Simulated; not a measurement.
**MnS: band-structure calculation**

- system: MnS (F-43m, 4 atoms in the cell)
- method: DFT LDA, scalar-relativistic, plane waves, PAW, spin-polarised

The structure derives from an entry of the Crystallography Open Database. It belongs to a series of runs on one base structure; here: exchange couplings, spin waves and anisotropy by the force theorem. Figures and captions count atoms from 1; the log counts them from 0 in places.

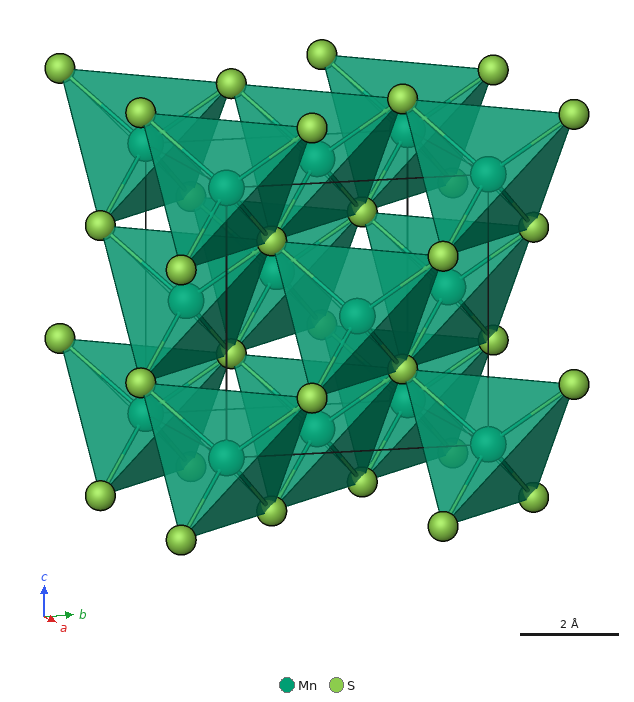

The input geometry (polyhedral view of the cell 2 times as large as that of the calculation, set on its symmetry axes, seen slightly off an axis; polyhedra are completed across the faces of the cell). An atom can appear more than once, as a periodic image.

## Input
```yaml
crystal:
  lattice:
    - [0.0, 2.8, 2.8]
    - [5.6, 2.8, 2.8]
    - [5.6, 5.6, 0.0]
  atoms:
    - { symbol: Mn, position: [0.0, 0.0, 0.0], spin: 4.27 }
    - { symbol: S, position: [0.75, 0.75, 0.0] }
    - { symbol: Mn, position: [0.0, 0.0, 0.5], spin: -4.27 }
    - { symbol: S, position: [0.75, 0.75, 0.5] }
basis:
  ecutwfc: 420
  ecutrho_ratio: 4
kpoints:
  mp_grid: { grid: [8, 8, 8] }
  band_path:
    path:
      - [[0.0, 0.0, 0.0], [-0.5, -0.5, -1.0], [-0.375, -0.125, -0.75]]
      - [[0.0, 0.0, -0.75], [0.0, 0.0, 0.0], [0.0, 0.5, 0.0], [-0.25, -0.25, -1.0], [-0.5, -0.5, -1.0]]
    npoints: 6
hamiltonian:
  xc: lda
scf:
  occupations: { method: gaussian, width: 0.05 }
  lower_state_search: "off"
output:
  forces: true
  stress: true
  eigenvalues: true
  populations: true
  eigenstates:
    nscf_kmesh: { grid: [8, 8, 8] }
    top_band: c56
    exchange_couplings: { magnetic: [{ site: 0 }, { site: 2 }], antisymmetric: true }
    magnetocrystalline_anisotropy: {}
magnetization:
  spin_polarized: true
checkpoint:
  read: start.run
  write: ck
  compress: false
  write_wavefunctions: false
  write_every: 100000
```

Launched with:
```bash
dft run input.yaml --threads 4 --pin off --max-ram 9216MiB --backend cpu --events-out ev --progress --plain --runs-dir out
```

## The program's output
```
Warning: checkpoint.read: spin seed differs: saved db46e06461ac…, current 53496886a550…; the loaded state replaces the seed-built initial guess (but the starting_ns of a DFT+U solve that opens without the state's occupation matrices), so the run may converge into the producing seed's basin, or, where the symmetry group that follows from this deck's starting moments and starting_ns does not hold the saved magnetisation, lose that magnetisation at its first build. Where atoms have moved since the state was saved, this difference can also decide whether moments are moved with them. A self-consistent run of this deck without the state starts from its starting moments and, under a DFT+U term, its starting_ns
Engine: dft, x86_64-unknown-linux-gnu
Pseudopotentials: kind: paw
Pseudopotential: Mn, paw, valence charge 15, recommended cutoff 420 eV (normal), Mn.paw
Pseudopotential: S, paw, valence charge 6, recommended cutoff 420 eV (normal), S.paw
Functional definition: SPW92
  exchange = slater_x
  correlation = pw_c
Crystal: 4 atoms, lattice volume = 87.808 Å³
Basis set: ecut = 420 eV, 1715 PW (Γ)
Bands: 31, of which v1, the nominal top of the filled ones, is band 21 counted from 1 (20 counted from 0)
Symmetry: 8 space group operations
Space group: P-4m2 (ITA 115), of the structure as read, at distance tolerance 4.4e-5 Å
Magnetic group: BNS 115.290 (UNI 950), of the structure as read, at distance tolerance 4.4e-5 Å
k-points: 75 of 512 (time reversal used)
Non-local potential: Mn, projectors of the file, l = 0: 3, l = 1: 2, l = 2: 3, l = 3: 1
Non-local potential: S, projectors of the file, l = 0: 2, l = 1: 2, l = 2: 2
PAW form: soft (Blöchl's): semilocal exchange-correlation on the pseudo side does not see the compensation charge
PAW frozen core: Mn, regenerated for the run's functional, and the local potential with it (the file was generated under x = pbe(κ = 0.804, μ = 0.2195149727645171), c = pbe(β = 0.06672455060314922))
PAW frozen core: S, regenerated for the run's functional, and the local potential with it (the file was generated under x = pbe(κ = 0.804, μ = 0.2195149727645171), c = pbe(β = 0.06672455060314922))
PAW one-centre angular grid: Mn, 590 points (default); XC on 64 Gauss nodes
PAW one-centre angular grid: S, 110 points (default); XC on 64 Gauss nodes
Initial density: read from a saved state, or passed on in memory by an earlier SCF of this step, an earlier step, the calling program or the single point that the run made first
Stability of the state it starts from, as read at its close in the collinear treatment: not read negative (Ritz values of 1 − χ₀K, real part plus size of imaginary part, from 0.96 to 1.1, by its mixing steps under the symmetry group of the SCF that read it); its run was given moments
Starting moments: Σ|m| = 8.54 μB on 2 of 4 sites; this step starts from the density that it was given
Initial wavefunctions: pseudopotential atomic-orbital guess
Functional: x = slater, c = lda
the translation (0, 0, 0.5) carries every atom to within crystal.symmetry.tolerance of an atom of its element with the starting moment reversed, but both spin channels are solved: the run starts from a saved state that isn't shown to keep it, or this solve from the single point that its walk made first
iter 1 solved again at ethr=1.77e-7 eV; its pass at ethr=3.10e-3 eV (dr2=7.42e-5 eV) is discarded
SCF iter   1: F=—  HF=-9422.611832 eV  |F-HF|=—  |Δ(HF+E_count)|=         —  Δρ=2.29e-6 (↑2.29e-6 ↓2.29e-6)  dr2=1.31e-8  dr2_m=7.31e-10  M=0.000 μB ∫|m|=8.753 μB  β_m=0.30  ethr=1.77e-7  ⟨swp⟩=3.0  Hψ=30848  notcnv=0
eigensolver tolerance schedule: the retry pair's looser diagonalisation over-reported the residual by 5651.94 of it (diagonalisation noise at 0.47 of the residual, at the tolerance the schedule requests for it); recorded, not acted on — ethr = c·dr2/N_el stays at c = 1.0e-1
preconditioner: auto → Resta (q_TF=auto, 2.413 Å⁻¹)  ε∞=7.3  [insulator: Δε(μ)=1.038 eV  Ē_g=8.042 eV  σ=0.050 eV  W_gap=1.00  n_scr=20 (ndim 8)  ℏωp=20.2 eV  f_vac=0.025  D(μ)=0.00/eV (n_scr^D=0)  ε∞_Penn≈7.3]
spin=Collinear: Resta preconditioning applied to the charge; magnetization (m = ρ↑ − ρ↓) channel mixes plain (no charge-response kernel on spin).
SCF iter   2: F=-9422.611832 eV  HF=-9422.611832 eV  |F-HF|=5.06e-10  |Δ(HF+E_count)|=   2.16e-8  Δρ=9.22e-7 (↑9.22e-7 ↓9.22e-7)  dr2=1.89e-9  dr2_m=2.43e-10  M=0.000 μB ∫|m|=8.753 μB  ethr=3.12e-11  ⟨swp⟩=6.1  Hψ=19721  notcnv=0
SCF 1 converged in 2 iterations: F = -9422.611832 eV  dr2 = 1.89e-9
  greatest PAW one-centre occupation: 1.004 electrons in one spin orbital (limit 2), on the Mn atom at site 0 (counted from 0), in its partial waves of l = 1
NSCF: frozen V_eff on 38 k-points
the translation (0, 0, 0.5) carries every atom to within crystal.symmetry.tolerance of an atom of its element with the starting moment reversed, but both spin channels are solved: the SCF whose density it solves on was not solved under it
NSCF: frozen V_eff on 75 k-points
Magnetocrystalline anisotropy: 0 of 75 k-points coupled
Magnetocrystalline anisotropy: 64 of 75 k-points coupled
Magnetocrystalline anisotropy: 75 of 75 k-points coupled
Exchange couplings: 0 of 8 parts done
Exchange couplings: 1 of 8 parts done
Exchange couplings: 2 of 8 parts done
Exchange couplings: 3 of 8 parts done
Exchange couplings: 4 of 8 parts done
Exchange couplings: 5 of 8 parts done
Exchange couplings: 6 of 8 parts done
Exchange couplings: 7 of 8 parts done
Exchange couplings: 0 of 36 parts done
Exchange couplings: 2 of 36 parts done
Exchange couplings: 4 of 36 parts done
Exchange couplings: 6 of 36 parts done
Exchange couplings: 8 of 36 parts done
Exchange couplings: 9 of 36 parts done
Exchange couplings: 11 of 36 parts done
Exchange couplings: 13 of 36 parts done
Exchange couplings: 15 of 36 parts done
Exchange couplings: 17 of 36 parts done
Exchange couplings: 18 of 36 parts done
Exchange couplings: 20 of 36 parts done
Exchange couplings: 22 of 36 parts done
Exchange couplings: 24 of 36 parts done
Exchange couplings: 26 of 36 parts done
Exchange couplings: 27 of 36 parts done
Exchange couplings: 29 of 36 parts done
Exchange couplings: 31 of 36 parts done
Exchange couplings: 33 of 36 parts done
Exchange couplings: 35 of 36 parts done
SCF converged after 2 iterations
Magnetization: 0.0000 μB (21.0000 up, 21.0000 down)
Absolute magnetization: 8.7541 μB (∫|ρ↑−ρ↓|, with the PAW one-centre terms)
Spin contamination: 4.4797 ħ² per cell (⟨S²⟩ above its minimum at these occupations)
Per-site moments (μB) at R_I (Å): [(3.8835023594780167, 1.0002593413710263), (-2.7638834171419476e-9, 1.0002593413710266), (-3.8835023632561714, 1.0002593413710266), (-2.76388310230967e-9, 1.0002593413710263)]
Free energy (F): -9422.611832 eV
Harris-Foulkes:  -9422.611832 eV  (|F-HF|=5.06e-10)
Internal energy: -9422.611832 eV  (E = F + TS)
E sigma→0 (E₀):  -9422.611832 eV
Fermi energy:    6.916760 eV
--- Per-component energies (eV) ---
  E_band       = -717.832507
  E_kinetic    = 811.403012
  E_local      = -5604.497285  (includes V_loc(G=0)·N_el)
  E_nonlocal   = 567.242733
  E_hartree    = 2294.246229
  E_xc         = -411.003908
  E_vxc        = -456.613839  (∫ρ·V_xc dr)
  E_paw        = -3632.882568  (= ΣΔE_a)
  E_vpaw       = -623.856574  (= ΣTr[D̂ρ^β])
  E_aug_tail   = -0.000017  (compensation charges beyond the density's cutoff)
  E_ewald      = -3448.194329
  E_core_change = 1.074301  (= ΣΔE_core)
  E_smearing   = -0.000000  (= −TS)
  E_closure    = 0.000000  (closes the sum)
  Σ components = -9422.611832   (vs F -9422.611832, Δ=0.00e0)
--- Forces (eV/Å), atoms counted from 1 ---
  atom   1  Mn     0.00000000     0.00000000     0.00000000
  atom   2  S      0.00000002    -0.00000000     0.00000000
  atom   3  Mn     0.00000000     0.00000000     0.00000000
  atom   4  S     -0.00000002    -0.00000000     0.00000000
  max |Σ_I F_I| component: 6.33e-17 eV/Å
--- Stress (GPa, compression-positive) ---
       -9.546398      -0.000000       0.000000
       -0.000000      -9.021641       0.000000
        0.000000       0.000000      -9.021641
  P = ⅓ Tr σ = -9.1966 GPa (-91.966 kbar)
--- Band table (eV; the first three rows and the last of 150) ---
  k-point 0 ↑: bands = ["-73.8326", "-69.6102", "-42.9617", "-42.9234", "-42.9234", "-38.8275", "-38.8275", "-38.8218", "-6.6213", "-5.7354", "1.5960", "2.7114", "2.7114", "2.8614", "3.6491", "3.6491", "4.3761", "4.5012", "5.4741", "6.1742", "6.1742", "7.6176", "7.8978", "8.3890", "8.8115", "9.3985", "9.3985", "10.9267", "12.1326", "13.3226", "13.3226"]
  k-point 1 ↑: bands = ["-73.8326", "-69.6102", "-42.9616", "-42.9236", "-42.9234", "-38.8279", "-38.8275", "-38.8217", "-6.5615", "-5.7357", "1.6989", "2.6074", "2.7275", "2.8853", "3.3916", "3.5963", "4.4552", "4.4985", "5.4089", "5.9688", "6.1399", "7.7049", "7.9270", "8.4919", "8.8762", "9.3579", "9.4016", "11.1050", "12.3873", "13.1674", "13.4441"]
  k-point 2 ↑: bands = ["-73.8326", "-69.6102", "-42.9616", "-42.9243", "-42.9233", "-38.8288", "-38.8274", "-38.8216", "-6.3982", "-5.7518", "1.9752", "2.3562", "2.7668", "2.8300", "2.9510", "3.4957", "4.4488", "4.6257", "5.2665", "5.7273", "6.0479", "7.7896", "8.0294", "8.2957", "8.7988", "9.2253", "9.9489", "11.4435", "12.9251", "13.1485", "13.7555"]
  k-point 74 ↓: bands = ["-73.8325", "-69.6101", "-42.9613", "-42.9251", "-42.9251", "-38.8300", "-38.8300", "-38.8212", "-5.7352", "-5.7352", "1.5160", "1.6577", "3.0541", "3.3061", "3.3061", "3.6941", "4.5286", "4.7060", "4.7060", "4.7935", "5.2222", "7.5039", "7.5039", "7.6219", "7.9910", "8.2196", "10.7861", "10.7861", "12.1211", "12.1989", "16.1816"]
--- Löwdin populations: 4 sites ---
  site symbol       q [e]    m [muB]
     0     Mn     14.0820     4.2600
     1      S      6.7531    -0.0000
     2     Mn     14.0820    -4.2600
     3      S      6.7531    -0.0000
  spilling = 0.007854 (of n_electrons = 42.000000)
```

## File populations.tsv
```
# site	symbol	l	j	q_up	q_dn
# orbitals = lowdin
# n_electrons = 42.000000
# spilling = 0.007854
0	Mn	0_3S	-	0.999785	0.999829
0	Mn	0_4S	-	0.298640	0.260391
0	Mn	1_3P	-	2.999153	2.998235
0	Mn	2_3D	-	4.873375	0.652546
1	S	0_3S	-	0.900039	0.900039
1	S	1_3P	-	2.476520	2.476520
2	Mn	0_3S	-	0.999829	0.999785
2	Mn	0_4S	-	0.260391	0.298640
2	Mn	1_3P	-	2.998235	2.999153
2	Mn	2_3D	-	0.652546	4.873375
3	S	0_3S	-	0.900039	0.900039
3	S	1_3P	-	2.476520	2.476520
```

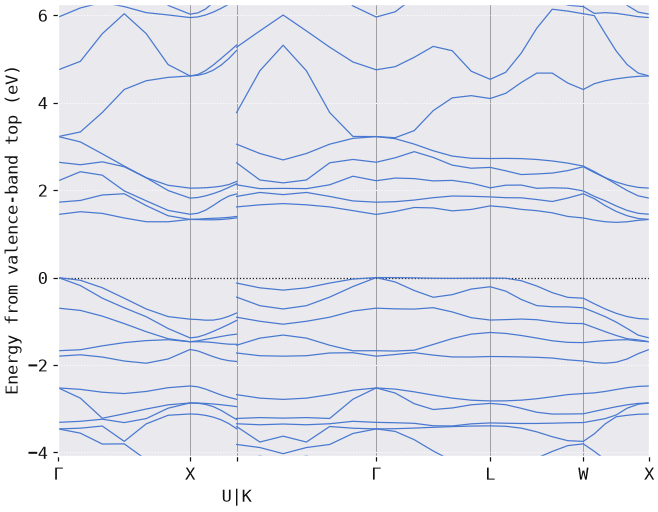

Band structure along Γ–X–U|K–Γ–L–W–X, with energies from the valence-band top. There is a gap of 1.26 eV on this path, indirect, from Γ to between W and X.

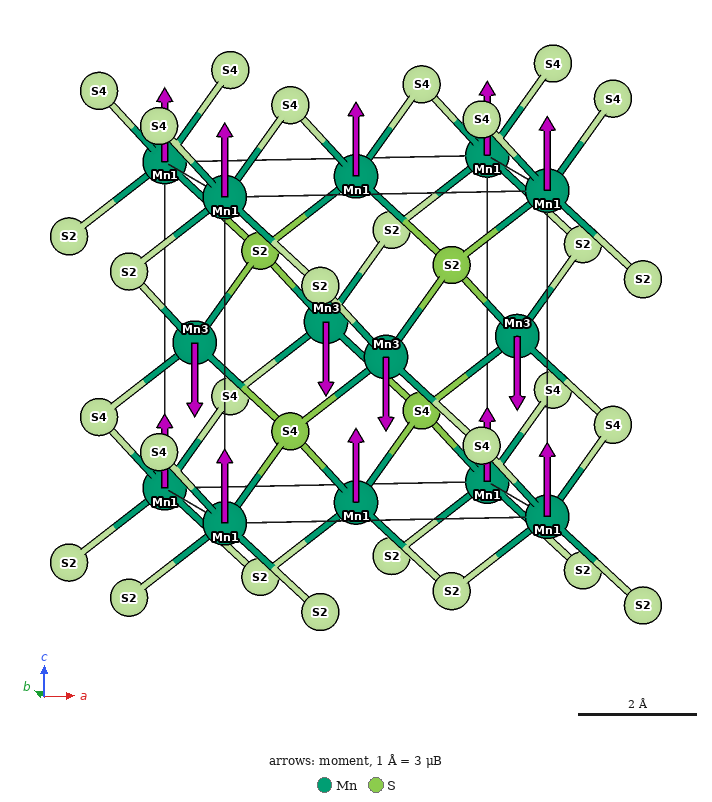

Magnetic moments of the sites as pink arrows (ball-and-stick view of the cell 2 times as large as that of the calculation, set on its symmetry axes, seen slightly off an axis; neighbours outside the cell are drawn fainter; atoms are numbered from 1 in the order of the input); small moments hardly show. The run is collinear, so the axis drawn is arbitrary. Site moments: Mn3 (−3.88 μB); Mn1 (3.88 μB). They are counted near the atoms and needn't add up to the moment of the cell.

## Summary

| quantity | value |
| --- | --- |
| outcome | converged |
| space group (tolerance 0.01 Å) | F-43m (216) |
| electrons treated | 42 |
| free energy | −9422.6118 eV |
| Fermi energy | 6.917 eV |
| gap on the k-point mesh | 1.04 eV |
| gap on the band path | 1.26 eV |
| net moment of the cell | 0.00 μB |
| integrated absolute moment | 8.75 μB |
| pressure | −9.20 GPa |
| largest force (length of the vector) | under 0.001 eV/Å |
| hardware | 4 threads of Intel Xeon @ 2.50GHz (Skylake/Cascade Lake), 16 GiB of memory available, shared host |
| wall time | 8.6 min (CPU time 34 min) |
| peak memory | 3.3 GiB |

## Remarks

The program warns: no lower state was ruled out. Semilocal DFT without U tends to delocalise the d electrons of such compounds and to underestimate the gap. The cell is under a tension of 9.2 GPa at this level, so it is not at its volume of zero pressure.
